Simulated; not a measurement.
CsLuS2. A set of calculations on one system.

Space group R-3m. The cell comes from a database of computed structures, not from a measurement.

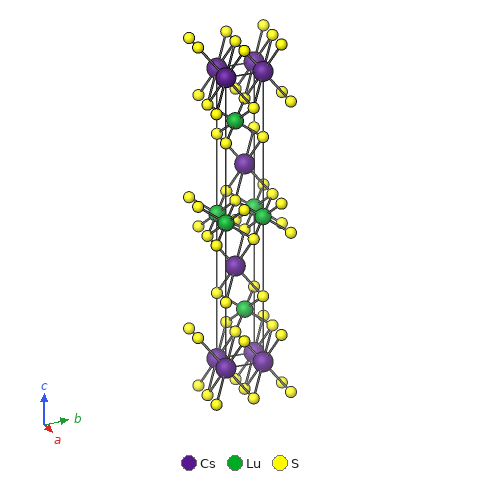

The conventional cell.

```yaml
crystal:
  lattice:
    - [3.98803, 0.00000, 0.00000]
    - [-1.99402, 3.45374, 0.00000]
    - [0.00000, 0.00000, 24.13539]
  atoms:
    - { symbol: Cs, position: [0.66667, 0.33333, 0.33333] }
    - { symbol: Cs, position: [0.33333, 0.66667, 0.66667] }
    - { symbol: Cs, position: [0.00000, 0.00000, 0.00000] }
    - { symbol: Lu, position: [0.66667, 0.33333, 0.83333] }
    - { symbol: Lu, position: [0.00000, 0.00000, 0.50000] }
    - { symbol: Lu, position: [0.33333, 0.66667, 0.16667] }
    - { symbol: S, position: [0.00000, 0.00000, 0.77408] }
    - { symbol: S, position: [0.66667, 0.33333, 0.10742] }
    - { symbol: S, position: [0.33333, 0.66667, 0.44075] }
    - { symbol: S, position: [0.66667, 0.33333, 0.55925] }
    - { symbol: S, position: [0.33333, 0.66667, 0.89258] }
    - { symbol: S, position: [0.00000, 0.00000, 0.22592] }
```

All numbers below come from DFT PBE, scalar-relativistic, plane waves, PAW.

Core electrons are frozen (PAW), so the maps are meaningful between the atoms, not at the nuclei.

## 1. Bonding charge

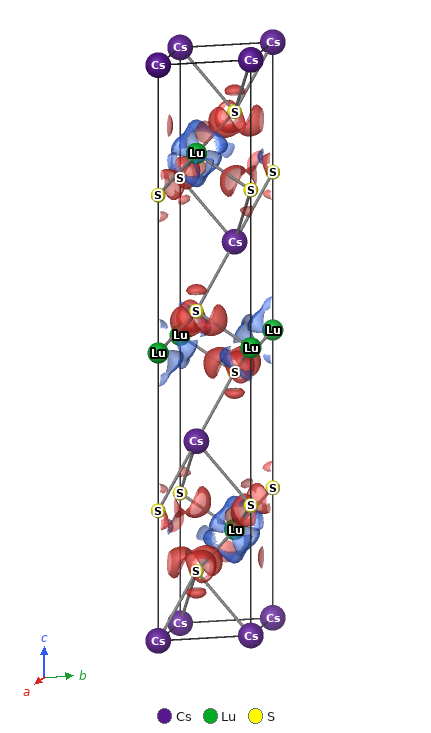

Bonding charge density, ρ(crystal) − Σ ρ(neutral atoms): red surfaces at +0.05 and blue ones at −0.05 e/Å³, in the conventional cell seen slightly off an axis (the regions close to the nuclei are left out). Cores are masked to 1.0 Å (Cs), 1.0 Å (Lu) and 0.7 Å (S).

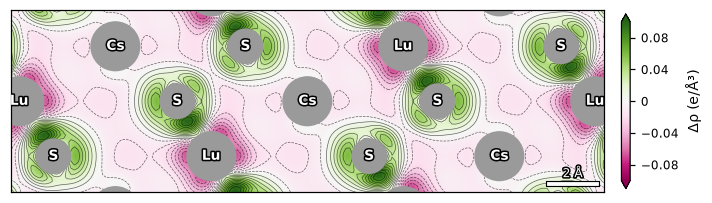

Also shown: a map on the (110) plane of the conventional cell, with grey discs over the atomic cores.

Question: What does the deformation density say about the bonding?

Answer: Lu–S (2.71 Å): Δρ is +0.06 e/Å³ at the midpoint.
- Cs–S (3.47 Å): Δρ is about zero at the midpoint, so little or no bond charge builds up halfway.
- Over the whole cell, outside the masked cores, the largest gain, 0.1 e/Å³, lies 1.0 Å from a sulfur nucleus, and the largest loss lies at the edge of the masked core of Lu.
- The rearranged charge, half the integral of |Δρ|, is about 0.25 e an atom.
- Bader charges: Cs +0.77, Lu +1.93 and S −1.34 e.

## 2. States by energy

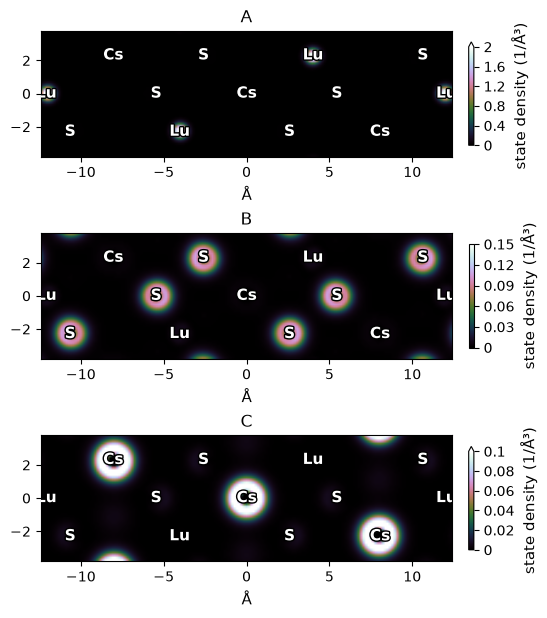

CsLuS2: densities of the states in three energy windows, on the (110) plane of the conventional cell.

Question: The windows, about the valence-band maximum, are −11.9 to −10.7 eV, −8.9 to −7.5 eV and −3.8 to −2.5 eV. Which panel shows which?

Answer: Panel A: −3.8 to −2.5 eV, the lower third of the upper valence band, mainly Lu 4f (85 %) and S 3p (10 %).
Panel B: −11.9 to −10.7 eV, a separate group of bands, mainly S 3s (80 %) and Lu 5d (10 %).
Panel C: −8.9 to −7.5 eV, a separate group of bands, mainly Cs 5p (95 %).
The characters are Löwdin shares on a minimal set of atomic orbitals.

## 3. Change of volume

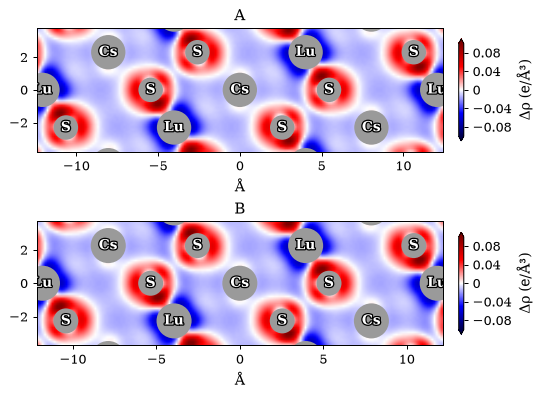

CsLuS2: deformation density on the (110) plane of the conventional cell at two volumes, with the same fractional coordinates and one colour scale. Grey discs cover the cores. Panel B has 94 % of the volume of panel A.

Question: What changes between the database cell and the scaled one?

Answer: From A to B, Lu–S goes from 2.71 to 2.66 Å, and Δρ at its midpoint from +0.058 to +0.061 e/Å³.
From A to B, Cs–S goes from 3.47 to 3.40 Å, and Δρ at its midpoint from about zero to +0.005 e/Å³.
The pressure is 1.1 GPa in A and 4.9 GPa in B.
Bader charges in A: Cs +0.77, Lu +1.93 and S −1.34 e; in B: Cs +0.76, Lu +1.90 and S −1.33 e.
The rearranged charge is 0.25 e an atom in A and 0.24 e in B.
The scaled cell isn't relaxed: forces reach 0.5 eV/Å.

## 4. Putting it together

The two pressures give a mean stiffness −ΔP/Δln V of about 61 GPa over this range, with the atoms held at their fractional positions.

Cost: 3 timed runs behind this (inputs of 4 atoms) took 63 s to 1.9 min of wall time each, on one thread of Arm Neoverse N1. Launch command: `dft run input.yaml --threads 1 --pin off --max-ram 2560MiB --backend cpu --events-out ev --progress --plain --runs-dir out`. The hosts were shared, so the times are rough. The program was a development build.
